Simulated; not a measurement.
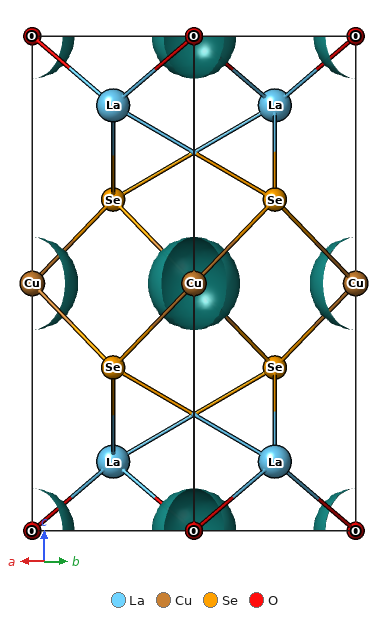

The picture shows: LaCuSeO. Density of the Kohn–Sham states from −5.6 to 0.0 eV about the valence-band maximum (the whole upper valence band), scaled to one electron a cell: teal surface at 0.015 1/Å³, in the conventional cell seen along [110].

Space group P4/nmm; spin-polarised. Effective Hubbard U: 4.0 eV on Cu d.

These are results of an electronic-structure code, DFT PBE+U, scalar-relativistic, plane waves, PAW, not measurements.

Core electrons are frozen (PAW), so the fields are smoothed inside the atomic spheres.

Q: Which atoms and orbitals make up these states?

A: Projected on a minimal set of atomic orbitals (Löwdin), they are Cu 3d (45 %), Se 4p (20 %) and O 2p (20 %).
- In space (atomic cells sized by Bader volumes) the density divides as Cu about 50 %, Se about 25 %, O about 20 % and La little.
- The group holds 44 electrons when full, in the cell of the calculation (8 atoms).
- Little of the density lies between the atoms' surroundings.

Run time: 2.7 min on 2 threads of Arm Neoverse N1 (shared host), peak memory 1 GiB.
